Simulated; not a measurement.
## Al2Cu: 5 runs along one coordinate

System: Al2Cu (I4/mcm, 6 atoms in the cell).
Method: DFT PBE, scalar-relativistic, plane waves, PAW, PAW set soft_1, no spin polarisation.

The 5 runs differ only in the geometry, by a strain of the cell at fixed fractional positions. Against run 3, the strain is εxx = η, εyy = η and εzz = −0.48 η. The structure derives from an entry of the Crystallography Open Database.

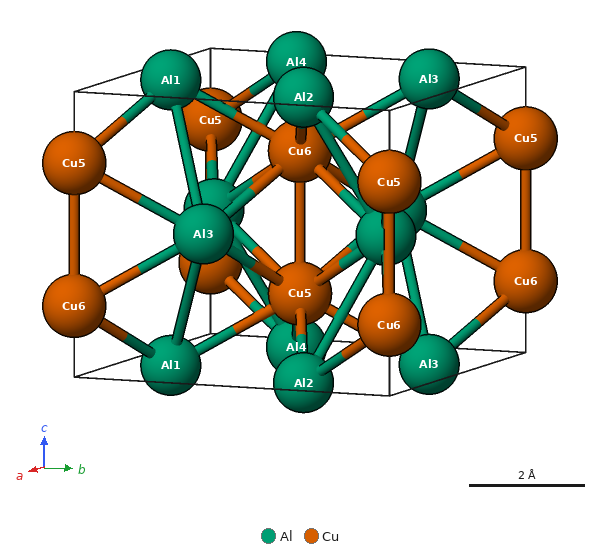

Figure 1. The structure of run 3 (ball-and-stick view of the cell 2 times as large as that of the calculation, set on its symmetry axes, seen slightly off an axis; atoms are numbered from 1 in the order of the input).

## Input of run 3
```yaml
crystal:
  lattice:
    - [-2.9959, 2.9959, 2.5145]
    - [2.9959, -2.9959, 2.5145]
    - [2.9959, 2.9959, -2.5145]
  atoms:
    - { symbol: Al, position: [0.1587211657, 0.6587211657, 0.8174423314] }
    - { symbol: Al, position: [0.6587211657, 0.8412788343, 0.5] }
    - { symbol: Al, position: [0.8412788343, 0.3412788343, 0.1825576686] }
    - { symbol: Al, position: [0.3412788343, 0.1587211657, 0.5] }
    - { symbol: Cu, position: [0.75, 0.75, 0.0] }
    - { symbol: Cu, position: [0.25, 0.25, 0.0] }
basis:
  ecutwfc: 520.0
kpoints:
  mp_grid: { grid: [10, 10, 10] }
hamiltonian:
  xc: pbe
  pseudopotentials: { kind: paw, paw: { folder: soft_1 } }
scf:
  occupations: { method: gaussian, width: 0.15 }
output:
  forces: true
  stress: true
  eigenvalues: true
```

Command:
```bash
dft run input.yaml --threads 4 --pin off --max-ram 8192MiB --backend cpu --events-out ev --progress --plain --runs-dir out
```

Lattice vectors (Å) and fractional positions of run 3:
```
  -2.995900    2.995900    2.514500
   2.995900   -2.995900    2.514500
   2.995900    2.995900   -2.514500
Al  0.158721  0.658721  0.817442
Al  0.658721  0.841279  0.500000
Al  0.841279  0.341279  0.182558
Al  0.341279  0.158721  0.500000
Cu  0.750000  0.750000  0.000000
Cu  0.250000  0.250000  0.000000
```

Run 4 differs from it as follows:
```diff
-    - [-2.9959, 2.9959, 2.5145]
-    - [2.9959, -2.9959, 2.5145]
-    - [2.9959, 2.9959, -2.5145]
+    - [-3.11695, 3.11695, 2.4657]
+    - [3.11695, -3.11695, 2.4657]
+    - [3.11695, 3.11695, -2.4657]
```

## Results, with one run withheld

| run | strain parameter η (%) | free energy per atom, from the lowest run given (meV) | pressure (GPa) |
| --- | --- | --- | --- |
| 1 | −4.0407 | 45.75 | 7.07 |
| 2 | −2.0213 | 14.67 | 2.80 |
| 3 | 0.0000 | 0.00 | −0.74 |
| 4 | 4.0403 | ? | ? |
| 5 | 6.0599 | 42.94 | −7.67 |

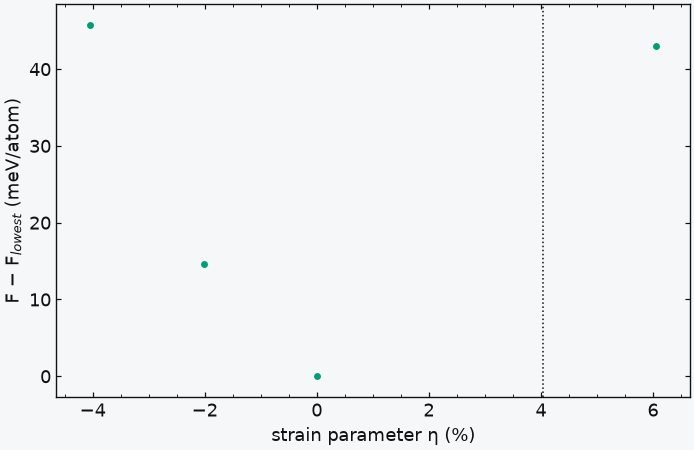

Figure 2. Free energy per atom of the runs given; the dotted line marks run 4.

Estimate the energy of run 4 from the others.

A quadratic polynomial in the coordinate, fitted to the 4 runs given, misses them by at most 0.48 meV per atom. With x = η + 0.0005, it reads F = −0.31978 − 3.9557 x + 1.8314 x² (meV per atom). At run 4 it gives 13.60 meV per atom, and the run itself gives 15.97. The fit has its minimum at η = 1.0795 %.

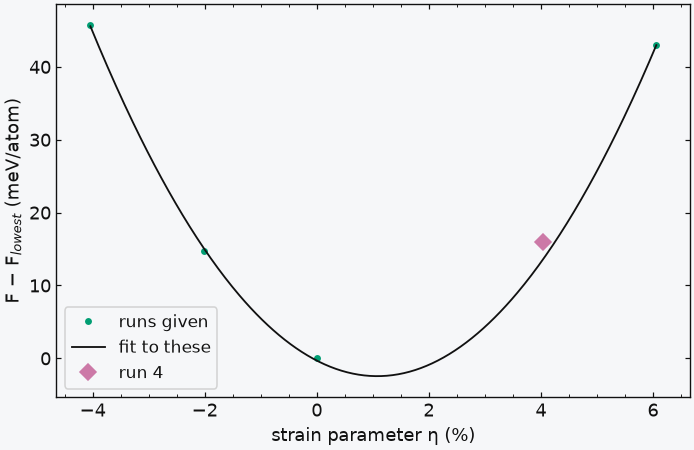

Figure 3. The fit and the withheld run.

## Output, shortened to warnings, some set-up lines, iterations and results (run 4)
```
Basis set: ecut = 520 eV, 2565 PW (Γ), exchange–correlation on 80×80×80 points (8 copies of the dense FFT grid, shifted against one another)
Symmetry: 16 space group operations
k-points: 102 of 1000
Initial density: superposition of atomic densities (chi_scale 0.1, normalization cell, long waves kept (reshape's long-wave potential 0.00 eV rms))
[...]
SCF iter   1: F=—  HF=-15408.199792 eV  |F-HF|=—  |Δ(HF+E_count)|=         —  Δρ=3.41e-1  dr2=8.45e1  ethr=3.10e-3  ⟨swp⟩=7.9  Hψ=15417  notcnv=0
SCF iter   2: F=—  HF=-15402.613783 eV  |F-HF|=—  |Δ(HF+E_count)|=    5.59e0  Δρ=1.10e-1  dr2=1.12e1  ethr=3.10e-3  ⟨swp⟩=2.6  Hψ=7131  notcnv=0  defer=109
SCF iter   3: F=—  HF=-15401.565188 eV  |F-HF|=—  |Δ(HF+E_count)|=    1.05e0  Δρ=5.12e-2  dr2=2.83e0  ethr=3.10e-3  ⟨swp⟩=2.1  Hψ=4436  notcnv=0  defer=105
SCF iter   4: F=—  HF=-15401.290251 eV  |F-HF|=—  |Δ(HF+E_count)|=   2.75e-1  Δρ=1.57e-2  dr2=3.90e-1  ethr=3.10e-3  ⟨swp⟩=2.2  Hψ=4642  notcnv=0  defer=105
SCF iter   5: F=—  HF=-15401.236332 eV  |F-HF|=—  |Δ(HF+E_count)|=   5.39e-2  Δρ=1.97e-3  dr2=3.04e-3  ethr=7.80e-4  ⟨swp⟩=2.3  Hψ=5490  notcnv=0  defer=107
SCF iter   6: F=—  HF=-15401.239367 eV  |F-HF|=—  |Δ(HF+E_count)|=   3.03e-3  Δρ=8.12e-4  dr2=1.13e-3  ethr=6.07e-6  ⟨swp⟩=2.0  Hψ=5625  notcnv=0  defer=107
SCF iter   7: F=—  HF=-15401.239097 eV  |F-HF|=—  |Δ(HF+E_count)|=   2.70e-4  Δρ=1.40e-4  dr2=2.29e-5  ethr=2.26e-6  ⟨swp⟩=2.1  Hψ=4456  notcnv=0  defer=107
SCF iter   8: F=—  HF=-15401.239080 eV  |F-HF|=—  |Δ(HF+E_count)|=   1.68e-5  Δρ=2.32e-5  dr2=4.06e-7  ethr=4.57e-8  ⟨swp⟩=2.0  Hψ=5612  notcnv=0  defer=107
SCF iter   9: F=-15401.239085 eV  HF=-15401.239085 eV  |F-HF|=2.06e-8  |Δ(HF+E_count)|=   4.84e-6  Δρ=3.58e-6  dr2=1.44e-8  ethr=2.00e-10  ⟨swp⟩=9.8  Hψ=14829  notcnv=0
SCF 1 converged in 9 iterations: F = -15401.239085 eV  dr2 = 1.44e-8
SCF converged after 9 iterations
Free energy (F): -15401.239085 eV
Harris-Foulkes:  -15401.239085 eV  (|F-HF|=2.06e-8)
Internal energy: -15401.216331 eV  (E = F + TS)
E sigma→0 (E₀):  -15401.227708 eV
Entropy (-TS):   -0.022754 eV (-3.792 meV/atom)
Fermi energy:    9.354717 eV
--- Per-component energies (eV) ---
  E_band       = -969.868697
  E_kinetic    = 608.731562
  E_local      = -13578.428893  (includes V_loc(G=0)·N_el)
  E_nonlocal   = 1809.371700
  E_hartree    = 5984.613260
  E_xc         = -287.591509
  E_vxc        = -293.417446  (∫ρ·V_xc dr)
  E_paw        = -5500.809118  (= ΣΔE_a)
  E_vpaw       = -1485.348758  (= ΣTr[D̂ρ^β])
  E_aug_tail   = 0.000735  (compensation charges beyond the density's cutoff)
  E_ewald      = -4437.104067
  E_smearing   = -0.022754  (= −TS)
  E_closure    = 0.000000  (closes the sum)
  Σ components = -15401.239085   (vs F -15401.239085, Δ=0.00e0)
--- Forces (eV/Å), atoms counted from 1 ---
  atom   1  Al    -0.00846282    -0.00846282     0.00000000
  atom   2  Al     0.00846282    -0.00846282     0.00000000
  atom   3  Al     0.00846282     0.00846282     0.00000000
  atom   4  Al    -0.00846282     0.00846282     0.00000000
  atom   5  Cu     0.00000000     0.00000000     0.00000000
  atom   6  Cu    -0.00000000     0.00000000     0.00000000
  max |Σ_I F_I| component: 3.04e-17 eV/Å
--- Stress (GPa, compression-positive) ---
       -6.595105       0.000000      -0.000000
        0.000000      -6.595105      -0.000000
       -0.000000      -0.000000      -4.443694
  P = ⅓ Tr σ = -5.8780 GPa (-58.780 kbar)
```

Timing: 5 timed runs behind this (PBE single point; inputs of 6 atoms) took 3.3 to 4.3 s of wall time each (median 3.5 s), on 4 threads of Intel Xeon 6975P-C (Granite Rapids). The hosts were shared with other jobs. The program was a development build.
